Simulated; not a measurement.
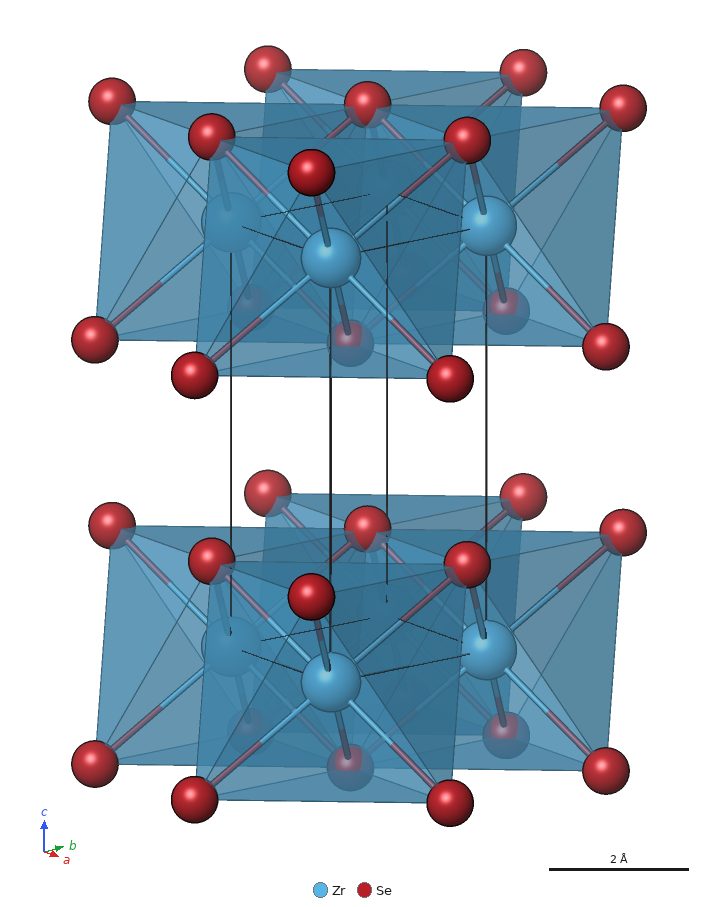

This polyhedral model is shown slightly off an axis. The unit cell is drawn as a box. A few atoms beyond the faces are included.

ZrSe2, a = 3.791 Å, b = 3.882 Å, c = 6.181 Å, α = 90.00°, β = 90.00°, γ = 122.39°. Strictly the space group is P-1 (No. 2, within 0.01 Å). It is a distorted form of a primitive hexagonal structure, space group P-3m1 (No. 164) within 0.45 Å: cadmium iodide (CdI₂, 1T) type. The structure was taken from a structure based on an entry of the Crystallography Open Database. The cell was then strained or its atoms displaced on purpose. The program was used for an electronic-structure calculation on it.

This one geometry was computed with an electronic-structure code (DFT, plane waves, PAW) at three levels of theory: HSE06, PBE and r2SCAN.

How does the band gap change with the level of theory?

Answer. PBE: a gap of 0.09 eV, indirect; r2SCAN: a gap of 0.39 eV, indirect; HSE06: a gap of 0.71 eV, indirect.

Collect the results in a table.

Answer.
| level | cutoff (eV) | k-mesh of the run's cell | gap (eV) | pressure (GPa) |
| --- | --- | --- | --- | --- |
| HSE06 | 420 | 6×6×4 | 0.71 | 0.4 |
| PBE | 420 | 12×12×4 | 0.09 | 1.5 |
| r2SCAN | 500 | 12×12×4 | 0.39 | 1.0 |

Gaps are taken on the k-mesh, the band path or extra points of each run.

Wall time of the runs with 3 atoms in the input: PBE single point, 6.7 s; r2SCAN single point, 14 s; HSE06 single point, 1.9 min. They ran on 4 threads of Intel Xeon Platinum 8175M (Skylake/Cascade Lake). The times give a sense of scale, and aren't a controlled comparison. The hosts were shared, and the program was a development build.
